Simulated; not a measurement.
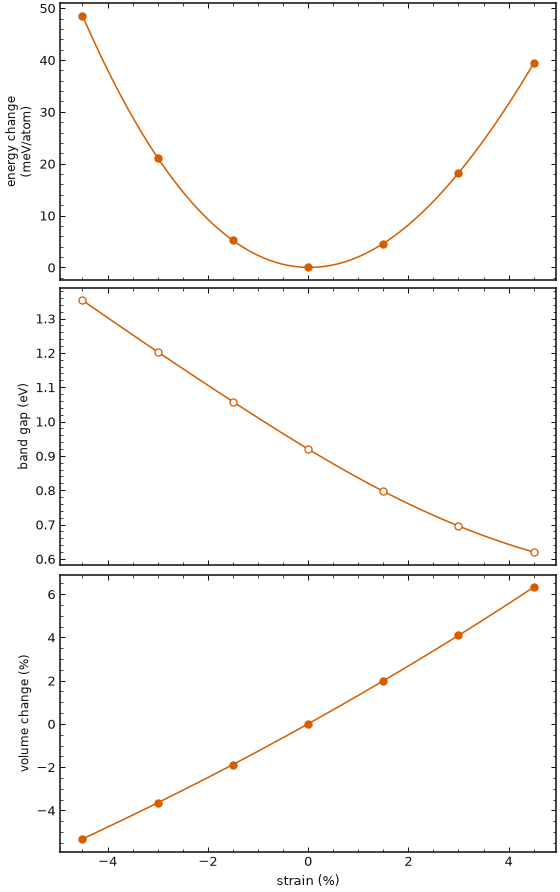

Calculation: energy, stress and cell of a relaxed crystal along a series of strains, atoms and what the cell freedom names relaxed within the symmetry; plane waves with PAW datasets, Γ-centred k mesh; energies extrapolated to zero smearing. Level: PBEsol, no spin polarisation.

- wave cutoff: 420 eV
- k mesh: 6×6×8
- occupations: Gaussian
- smearing width: 0.02 eV
- strain kind: biaxial in the ab plane
- cell freedom: length and tilt of c free

Cell as given: a = 4.768 Å, b = 4.768 Å, c = 3.212 Å, α = 90.00°, β = 90.00°, γ = 90.00°; 6 atoms.

Caption: Energy change, band gap and volume change against strain for SnO₂, space group P4_2/mnm (No. 136).

The energy rises on both sides of the starting structure, which is therefore a minimum along this path. The energy change is 48.54 meV/atom at strain −4.5 % and 39.35 meV/atom at 4.5 %; the lowest computed point is at strain 0.0 % (0.00 meV/atom), in a single well. The band gap stays open and runs from 1.353 eV at strain −4.5 % to 0.620 eV at 4.5 %. The volume change rises from −5.32 % at strain −4.5 % to 6.32 % at 4.5 %.

Keep in mind: a crossing between the sampled k points may be missed.

Wall time of the runs with 6 atoms in the input: PBEsol single point, 11 s on one thread of Arm Neoverse N1; PBEsol cell relaxation (6 runs), 24 to 31 s each on one thread of Intel Xeon Platinum 8488C (Sapphire Rapids). The times give a sense of scale, and aren't a controlled comparison. The hosts were shared, and the program was a development build.
